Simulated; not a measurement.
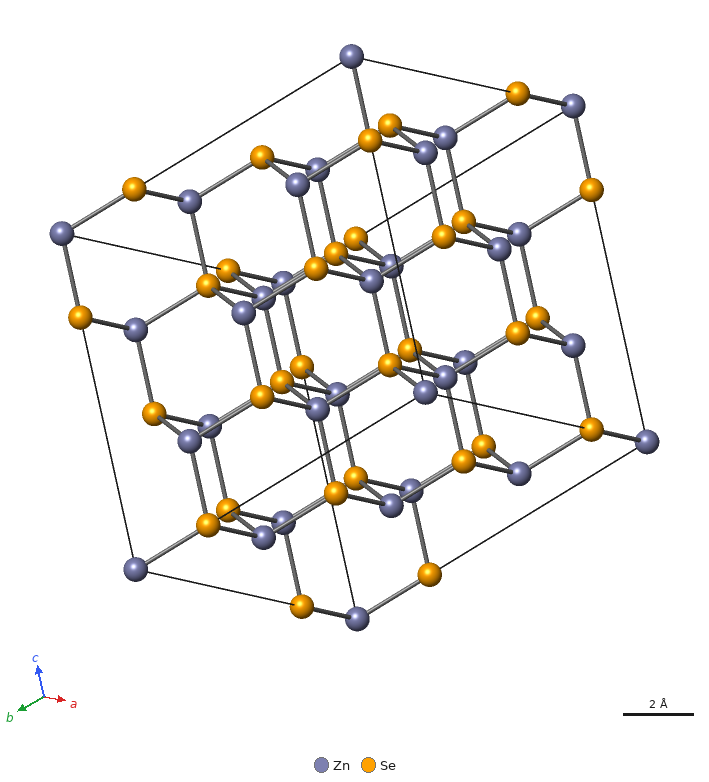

**Figure 1.** The input geometry (ball-and-stick view of the cell of the calculation, seen at an oblique angle).

Run report: ZnSe, single-point calculation

The run: single-point calculation of ZnSe (32 atoms in the cell). Method and program: DFT PBE, scalar-relativistic, plane waves, PAW, no spin polarisation.

The structure derives from a Materials Project entry. It belongs to a series of runs on one base structure; here: the perfect crystal in a cell of 32 atoms.

What the program printed:
```
Engine: dft, aarch64-unknown-linux-gnu
Pseudopotentials: kind: paw
Pseudopotential: Zn, paw, valence charge 12, recommended cutoff 420 eV (normal), Zn.paw
Pseudopotential: Se, paw, valence charge 16, recommended cutoff 420 eV (normal), Se.paw
Functional definition: PBE
  parameter kappa = 0.804
  parameter beta = 0.06672455060314922
  exchange = pbe_x(kappa = kappa, mu = beta*pi^2/3)
  correlation = pbe_c(beta = beta)
Crystal: 32 atoms, lattice volume = 753.224 Å³
Basis set: ecut = 420 eV, 14771 PW (Γ), exchange–correlation on 144×144×144 points (8 copies of the dense FFT grid, shifted against one another)
Bands: 269, of which v1, the nominal top of the filled ones, is band 224 counted from 1 (223 counted from 0)
Symmetry: 384 space group operations
Space group: F-43m (ITA 216), of the structure as read, at distance tolerance 9.1e-5 Å
k-points: 2 of 8 (time reversal used)
Non-local potential: Zn, projectors of the file, l = 0: 2, l = 1: 2, l = 2: 3, l = 3: 1
Non-local potential: Se, projectors of the file, l = 0: 2, l = 1: 2, l = 2: 3, l = 3: 1
PAW form: soft (Blöchl's): semilocal exchange-correlation on the pseudo side does not see the compensation charge
PAW one-centre angular grid: Zn, 590 points (default); XC on 64 Gauss nodes
PAW one-centre angular grid: Se, 590 points (default); XC on 64 Gauss nodes
Initial density: superposition of atomic densities (neutral atoms: chi_scale 0, normalization atom), corrected by the library's trained network
Initial wavefunctions: pseudopotential atomic-orbital guess
Functional: x = pbe(κ = 0.804, μ = 0.2195149727645171), c = pbe(β = 0.06672455060314922)
SCF iter   1: F=—  HF=-140632.616250 eV  |F-HF|=—  |Δ(HF+E_count)|=         —  Δρ=8.75e-4  dr2=9.82e-3  ethr=1.77e-3  ⟨swp⟩=6.0  Hψ=2028  notcnv=0  defer=12
preconditioner: auto → Resta (q_TF=auto, 2.502 Å⁻¹)  ε∞=5.5  [insulator: Δε(μ)=2.971 eV  Ē_g=10.805 eV  σ=0.020 eV  W_gap=1.00  n_scr=200 (ndim 8)  ℏωp=23.0 eV  f_vac=0.130  D(μ)=0.00/eV (n_scr^D=0)  ε∞_Penn≈5.5]
SCF iter   2: F=—  HF=-140632.613838 eV  |F-HF|=—  |Δ(HF+E_count)|=   2.41e-3  Δρ=4.74e-4  dr2=2.48e-3  ethr=2.19e-6  ⟨swp⟩=2.0  Hψ=801  notcnv=0  defer=59
SCF iter   3: F=—  HF=-140632.614142 eV  |F-HF|=—  |Δ(HF+E_count)|=   3.04e-4  Δρ=2.39e-4  dr2=3.46e-4  ethr=5.53e-7  ⟨swp⟩=2.0  Hψ=745  notcnv=0  defer=59
SCF iter   4: F=—  HF=-140632.614087 eV  |F-HF|=—  |Δ(HF+E_count)|=   5.45e-5  Δρ=9.19e-5  dr2=6.90e-5  ethr=7.73e-8  ⟨swp⟩=2.0  Hψ=741  notcnv=0  defer=59
SCF iter   5: F=—  HF=-140632.613997 eV  |F-HF|=—  |Δ(HF+E_count)|=   9.08e-5  Δρ=3.82e-5  dr2=1.44e-5  ethr=1.54e-8  ⟨swp⟩=2.0  Hψ=746  notcnv=0  defer=59
SCF iter   6: F=—  HF=-140632.614023 eV  |F-HF|=—  |Δ(HF+E_count)|=   2.68e-5  Δρ=1.08e-5  dr2=8.88e-7  ethr=3.22e-9  ⟨swp⟩=2.0  Hψ=746  notcnv=0  defer=59
SCF iter   7: F=-140632.614025 eV  HF=-140632.614025 eV  |F-HF|=6.23e-8  |Δ(HF+E_count)|=   1.97e-6  Δρ=2.80e-6  dr2=4.55e-8  ethr=2.23e-11  ⟨swp⟩=11.5  Hψ=3984  notcnv=0
SCF 1 converged in 7 iterations: F = -140632.614025 eV  dr2 = 4.55e-8
  greatest PAW one-centre occupation: 1.000 electrons in one spin orbital (limit 2), on the Se atom at site 31 (counted from 0), in its partial waves of l = 2
```

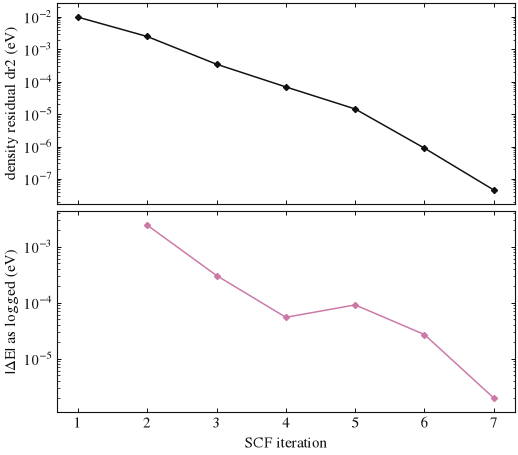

**Figure 2.** Convergence of the self-consistent field: density residual dr2 and size of the energy change against the SCF iteration. The residual falls at every step.

```
SCF converged after 7 iterations
Free energy (F): -140632.614025 eV
Harris-Foulkes:  -140632.614025 eV  (|F-HF|=6.23e-8)
Internal energy: -140632.614025 eV  (E = F + TS)
E sigma→0 (E₀):  -140632.614025 eV
Fermi energy:    7.413274 eV
--- Per-component energies (eV) ---
  E_band       = -6265.716867
  E_kinetic    = 3989.492182
  E_local      = -71063.474044  (includes V_loc(G=0)·N_el)
  E_nonlocal   = 298.798260
  E_hartree    = 32882.940375
  E_xc         = -3856.618474
  E_vxc        = -2394.670254  (∫ρ·V_xc dr)
  E_paw        = -59835.982376  (= ΣΔE_a)
  E_vpaw       = -2861.709900  (= ΣTr[D̂ρ^β])
  E_aug_tail   = -0.014960  (compensation charges beyond the density's cutoff)
  E_ewald      = -43047.754988
  E_smearing   = -0.000000  (= −TS)
  E_closure    = 0.000000  (closes the sum)
  Σ components = -140632.614025   (vs F -140632.614025, Δ=0.00e0)
--- Forces (eV/Å), atoms counted from 1 ---
  atom   1  Zn     0.00000000    -0.00000000    -0.00000000
  atom   2  Zn     0.00000000    -0.00000000    -0.00000000
  atom   3  Zn     0.00000000    -0.00000000    -0.00000000
  atom   4  Zn     0.00000000    -0.00000000     0.00000000
  atom   5  Zn     0.00000000    -0.00000000    -0.00000000
  atom   6  Zn     0.00000000    -0.00000000    -0.00000000
  atom   7  Zn     0.00000000    -0.00000000     0.00000000
  atom   8  Zn     0.00000000    -0.00000000     0.00000000
  atom   9  Zn     0.00000000    -0.00000000    -0.00000000
  atom  10  Zn     0.00000000    -0.00000000    -0.00000000
  atom  11  Zn     0.00000000    -0.00000000    -0.00000000
  atom  12  Zn     0.00000000    -0.00000000    -0.00000000
  atom  13  Zn     0.00000000    -0.00000000    -0.00000000
  atom  14  Zn    -0.00000000    -0.00000000    -0.00000000
  atom  15  Zn     0.00000000    -0.00000000    -0.00000000
  atom  16  Zn     0.00000000    -0.00000000    -0.00000000
  atom  17  Se     0.00000000    -0.00000000    -0.00000000
  atom  18  Se    -0.00000000    -0.00000000    -0.00000000
  atom  19  Se     0.00000000    -0.00000000     0.00000000
  atom  20  Se    -0.00000000    -0.00000000     0.00000000
  atom  21  Se    -0.00000000    -0.00000000     0.00000000
  atom  22  Se    -0.00000000    -0.00000000     0.00000000
  atom  23  Se     0.00000000    -0.00000000     0.00000000
  atom  24  Se     0.00000000    -0.00000000     0.00000000
  atom  25  Se     0.00000000    -0.00000000     0.00000000
  atom  26  Se     0.00000000    -0.00000000     0.00000000
  atom  27  Se    -0.00000000     0.00000000     0.00000000
  atom  28  Se     0.00000000    -0.00000000    -0.00000000
  atom  29  Se     0.00000000     0.00000000    -0.00000000
  atom  30  Se    -0.00000000    -0.00000000     0.00000000
  atom  31  Se    -0.00000000    -0.00000000     0.00000000
  atom  32  Se    -0.00000000    -0.00000000     0.00000000
  max |Σ_I F_I| component: 2.48e-26 eV/Å
--- Stress (GPa, compression-positive) ---
        0.045631      -0.000000       0.000000
       -0.000000       0.045631      -0.000000
       -0.000000       0.000000       0.045631
  P = ⅓ Tr σ = 0.0456 GPa (0.456 kbar)
--- Band table (eV) ---
  k-point 0: bands = ["-40.4602", "-40.4602", "-40.4602", "-40.4602", "-40.4602", "-40.4602", "-40.4602", "-40.4602", "-40.4602", "-40.4602", ... 59 levels left out ..., "-40.4562", "-40.4562", "-40.4562", "-40.4562", "-40.4562", "-40.4562", "-40.4562", "-40.4562", "-40.4562", "-40.4562", "-40.4562", "-6.3902", "-6.3902", "-6.3902", "-6.3902", "-5.8793", "-5.8793", "-5.8793", "-5.8793", "-5.8793", "-5.8793", "-5.8793", "-5.8793", "-5.8793", "-5.8793", "-5.8793", "-5.8793", "-0.0522", "-0.0522",
      "-0.0522", "-0.0522", "-0.0522", "-0.0522", "-0.0522", "-0.0522", "-0.0321", "-0.0321", "-0.0321", "-0.0321", "-0.0146", "-0.0146", "-0.0146", "-0.0146", "-0.0146", "-0.0146", "-0.0146", "-0.0146", "-0.0146", "-0.0146", "-0.0146", "-0.0146", "0.0574", "0.0574", "0.0574", "0.0574", "0.0574", "0.0574", "0.0574", "0.0574", "0.0574", "0.0574", "0.0574", "0.0574", "0.1534", "0.1534", "0.1534", "0.1534", "0.1534", "0.1534",
      "0.1534", "0.1534", "0.1534", "0.1534", "0.1534", "0.1534", "0.2422", "0.2422", "0.2422", "0.2422", "0.2422", "0.2422", "0.2422", "0.2422", "0.2668", "0.2668", "0.2668", "0.2668", "0.2668", "0.2668", "0.2668", "0.2668", "0.2668", "0.2668", "0.2668", "0.2668", "0.3759", "0.3759", "0.3759", "0.3759", "0.3759", "0.3759", "0.3759", "0.3759", "0.3759", "0.3759", "0.3759", "0.3759", "1.8814", "1.8814",
      "1.8814", "1.8814", "1.8814", "1.8814", "1.8814", "1.8814", "1.8814", "1.8814", "1.8814", "1.8814", "3.3642", "3.3642", "3.3642", "3.3642", "4.0041", "4.0041", "4.0041", "4.0041", "4.0041", "4.0041", "4.0041", "4.0041", "4.0041", "4.0041", "4.0041", "4.0041", "4.8216", "4.8216", "4.8216", "4.8216", "4.8216", "4.8216", "4.8216", "4.8216", "4.8216", "4.8216", "4.8216", "4.8216", "5.8745", "5.8745",
      "5.8745", "5.8745", "5.8745", "5.8745", "5.8745", "5.8745", "8.9827", "8.9827", "8.9827", "8.9827", "10.0658", "10.0658", "10.0658", "10.0658", "10.0658", "10.0658", "10.0658", "10.0658", "10.0658", "10.0658", "10.0658", "10.0658", "11.8426", "11.8426", "11.8426", "11.8426", "11.8426", "11.8426", "11.8426", "11.8426", "11.8426", "11.8426", "11.8426", "11.8426", "12.7529", "12.7529", "12.7529", "12.7529", "12.7529", "12.7529",
      "12.7529", "12.7529", "12.7937", "12.7937", "12.7937", "12.7937", "13.8110", "13.8110", "13.8110", "13.8110", "13.8110"]
  k-point 1: bands = ["-40.4603", "-40.4602", "-40.4602", "-40.4602", "-40.4602", "-40.4602", "-40.4602", "-40.4602", "-40.4601", "-40.4601", ... 59 levels left out ..., "-40.4562", "-40.4562", "-40.4562", "-40.4562", "-40.4562", "-40.4562", "-40.4562", "-40.4562", "-40.4562", "-40.4562", "-40.4562", "-6.6023", "-6.2002", "-6.2002", "-6.2002", "-6.2002", "-6.0041", "-6.0041", "-6.0041", "-6.0041", "-5.9127", "-5.8223", "-5.8223", "-5.8223", "-5.8223", "-5.7454", "-5.7454", "-0.1039", "-0.0713",
      "-0.0713", "-0.0644", "-0.0516", "-0.0516", "-0.0516", "-0.0516", "-0.0149", "-0.0149", "-0.0131", "-0.0131", "-0.0131", "-0.0131", "-0.0052", "-0.0052", "-0.0052", "-0.0052", "-0.0037", "-0.0037", "-0.0037", "-0.0037", "0.0103", "0.0103", "0.0103", "0.0103", "0.0254", "0.0254", "0.0254", "0.0254", "0.0537", "0.0537", "0.0537", "0.0537", "0.0918", "0.0918", "0.1095", "0.1095", "0.1525", "0.1525", "0.2056", "0.2056",
      "0.2056", "0.2056", "0.2172", "0.2172", "0.2172", "0.2172", "0.2298", "0.2298", "0.2298", "0.2298", "0.2317", "0.2390", "0.2390", "0.2390", "0.2390", "0.2458", "0.2458", "0.2458", "0.2458", "0.2484", "0.2646", "0.2646", "0.2646", "0.2646", "0.2695", "0.2695", "0.2796", "0.2837", "0.3080", "0.3080", "0.3080", "0.3080", "0.4317", "0.4317", "0.4317", "0.4317", "0.4638", "0.4638", "1.7384", "1.7384",
      "1.7384", "1.7384", "1.7568", "1.7568", "1.8868", "1.8868", "1.8868", "1.8868", "2.2848", "3.0163", "3.0163", "3.0163", "3.0163", "3.4872", "3.4872", "3.4872", "3.4872", "3.9694", "3.9694", "4.0246", "4.0246", "4.5014", "4.5014", "4.6669", "4.6669", "4.6669", "4.6669", "4.6870", "4.6870", "4.6870", "4.6870", "4.7388", "4.7388", "4.7388", "4.7388", "5.0117", "5.4503", "5.4503", "5.4503", "5.4503",
      "5.4843", "5.4843", "5.4843", "5.4843", "5.9259", "5.9259", "8.9006", "9.6105", "9.6105", "9.6105", "9.6105", "9.6227", "10.0541", "10.2441", "10.2441", "10.3220", "10.3220", "10.3220", "10.3220", "10.5656", "10.5656", "10.9065", "10.9065", "10.9065", "10.9065", "11.2212", "11.2212", "11.2212", "11.2212", "11.4100", "12.2791", "12.2791", "12.2791", "12.2791", "12.3964", "12.3964", "12.3964", "12.3964", "12.7760", "12.7760",
      "13.0067", "13.0067", "13.0067", "13.0067", "13.0496", "13.0496", "13.0496", "13.0496", "13.0764", "13.0764", "13.0764"]
```

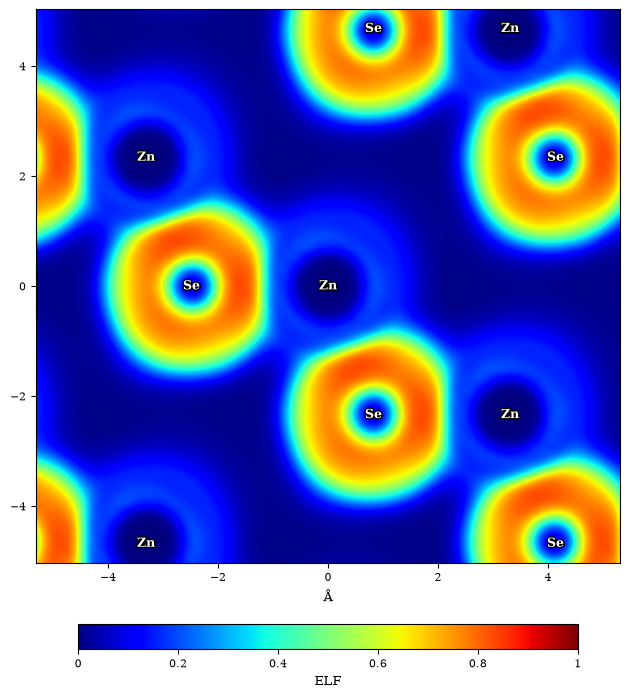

**Figure 3.** Electron localisation function on the (010) plane of the calculation cell. Zn–Se (2.48 Å): the ELF is about 0.60 at the midpoint. In a PAW calculation such maps are meaningful between the atoms, not at the nuclei.

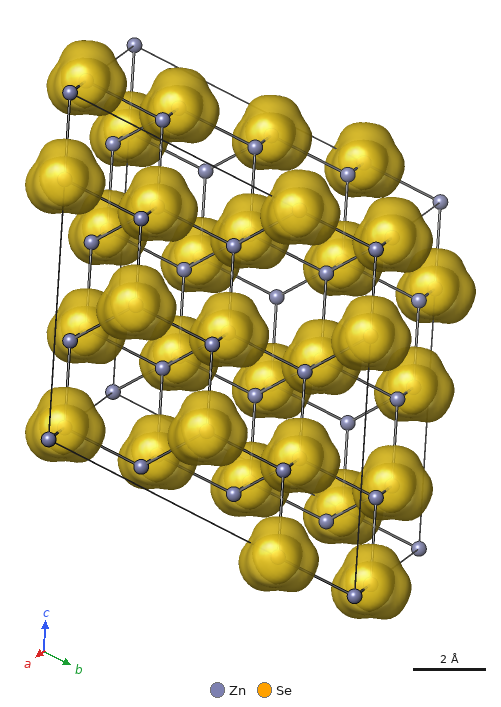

**Figure 4.** Isosurface of the electron localisation function at 0.75 (yellow), seen slightly off an axis. Core shells and regions of very low density are left out. Sticks mark near contacts. The outline is the calculation cell. Values along some short contacts: Zn–Se (2.48 Å): the ELF is about 0.60 at the midpoint.

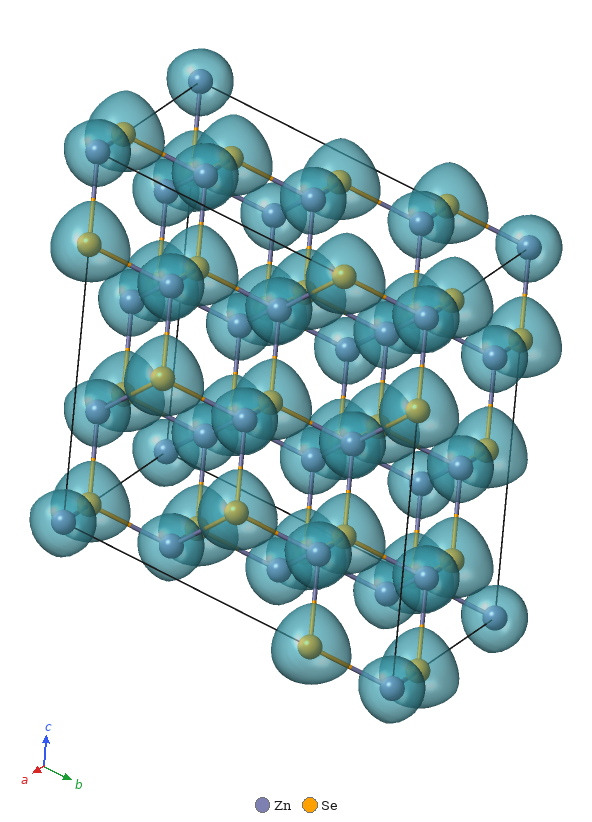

**Figure 5.** Isosurface of the valence electron density at 0.5 e/Å³ (cyan), seen slightly off an axis. Sticks mark near contacts. The outline is the calculation cell. At this value the density breaks into separate islands; it holds about 80 % of the electrons treated as valence. It is pinched off along the Zn–Se (2.48 Å) contacts. On the grid the lowest density along these lines, outside the cores, is 0.38 e/Å³ (Zn–Se, 2.48 Å).

The run was set up as follows.

Input:
```yaml
crystal:
  lattice:
    - [-5.7317611755, 5.7317611755, -5.7317611755]
    - [-5.7317611755, -5.7317611755, 5.7317611755]
    - [5.7317611755, 5.7317611755, 5.7317611755]
  atoms:
    - { symbol: Zn, position: [0.75, 0.75, 0.5] }
    - { symbol: Zn, position: [0.5, 0.0, 0.5] }
    - { symbol: Zn, position: [0.5, 0.75, 0.75] }
    - { symbol: Zn, position: [0.25, 0.25, 0.5] }
    - { symbol: Zn, position: [0.25, 0.0, 0.75] }
    - { symbol: Zn, position: [0.25, 0.75, 0.0] }
    - { symbol: Zn, position: [0.0, 0.5, 0.5] }
    - { symbol: Zn, position: [0.0, 0.25, 0.75] }
    - { symbol: Zn, position: [0.0, 0.0, 0.0] }
    - { symbol: Zn, position: [0.0, 0.75, 0.25] }
    - { symbol: Zn, position: [0.75, 0.5, 0.75] }
    - { symbol: Zn, position: [0.75, 0.25, 0.0] }
    - { symbol: Zn, position: [0.75, 0.0, 0.25] }
    - { symbol: Zn, position: [0.5, 0.5, 0.0] }
    - { symbol: Zn, position: [0.5, 0.25, 0.25] }
    - { symbol: Zn, position: [0.25, 0.5, 0.25] }
    - { symbol: Se, position: [0.0, 0.0, 0.75] }
    - { symbol: Se, position: [0.75, 0.25, 0.75] }
    - { symbol: Se, position: [0.75, 0.0, 0.0] }
    - { symbol: Se, position: [0.5, 0.5, 0.75] }
    - { symbol: Se, position: [0.5, 0.25, 0.0] }
    - { symbol: Se, position: [0.5, 0.0, 0.25] }
    - { symbol: Se, position: [0.25, 0.75, 0.75] }
    - { symbol: Se, position: [0.25, 0.5, 0.0] }
    - { symbol: Se, position: [0.25, 0.25, 0.25] }
    - { symbol: Se, position: [0.25, 0.0, 0.5] }
    - { symbol: Se, position: [0.0, 0.75, 0.0] }
    - { symbol: Se, position: [0.0, 0.5, 0.25] }
    - { symbol: Se, position: [0.0, 0.25, 0.5] }
    - { symbol: Se, position: [0.75, 0.75, 0.25] }
    - { symbol: Se, position: [0.75, 0.5, 0.5] }
    - { symbol: Se, position: [0.5, 0.75, 0.5] }
basis:
  ecutwfc: 420
  xc_grid: 2
kpoints:
  mp_grid: { grid: [2, 2, 2], shift: [0.5, 0.5, 0.5] }
hamiltonian:
  xc: pbe
scf:
  occupations: { method: gaussian, width: 0.02 }
output:
  forces: true
  stress: true
  eigenvalues: true
  write_density: true
  write_potential: true
  elf: true
  volumetric_format: npy
```

Run as:
```bash
dft run input.yaml --threads 8 --pin off --max-ram 16384MiB --backend cpu --events-out ev --progress --plain --runs-dir out
```

Summary:

- outcome: converged
- space group (tolerance 0.01 Å): F-43m (216)
- electrons treated: 448
- free energy: −140632.6140 eV
- Fermi energy: 7.413 eV
- gap on the k-point mesh: 2.97 eV
- pressure: 0.05 GPa
- largest force (length of the vector): under 0.001 eV/Å
- hardware: 8 threads of Arm Neoverse V1, 24 GiB of memory available, shared host
- wall time: 14 s (CPU time 1.7 min)
- peak memory: 2.2 GiB
